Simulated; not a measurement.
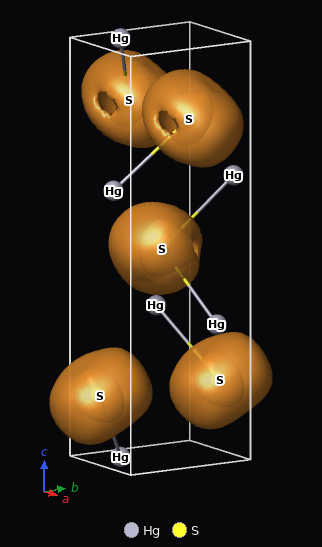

HgS. Isosurface of the ELF at 0.75 (orange), seen slightly off an axis. Core shells and regions of very low density are left out. Sticks mark near contacts.

Space group P3₂21.

Method: DFT PBE, plane waves, PAW.

In a PAW calculation such maps are meaningful between the atoms, not at the nuclei.

```xyz
6
Lattice="4.1450 0.0000 0.0000 -2.0725 3.5897 0.0000 0.0000 0.0000 9.4960" Properties=species:S:1:pos:R:3 pbc="T T T"
Hg    2.9836    0.0000    6.3307
Hg   -1.4918    2.5838    3.1653
Hg    0.5807    1.0058    0.0000
S     2.0265    0.0000    1.5827
S    -1.0132    1.7550    7.9133
S     1.0593    1.8347    4.7480
```

> Where are the electrons localised?

The ELF exceeds this value in three regions wrapped around S (the valence shell of each), counted in one cell of 6 atoms. Any copies at cell faces, edges or corners count once. Profiles from the grid: Hg–S (2.37 Å): the ELF peaks at about 0.85 in the valence shell of S, 0.8 Å from its nucleus, and is about 0.40 at the midpoint.

Time and hardware: the run behind this (6 atoms in its input) took 47 s of wall time on one thread of Arm Neoverse V2. The host was shared, and the program was a development build.
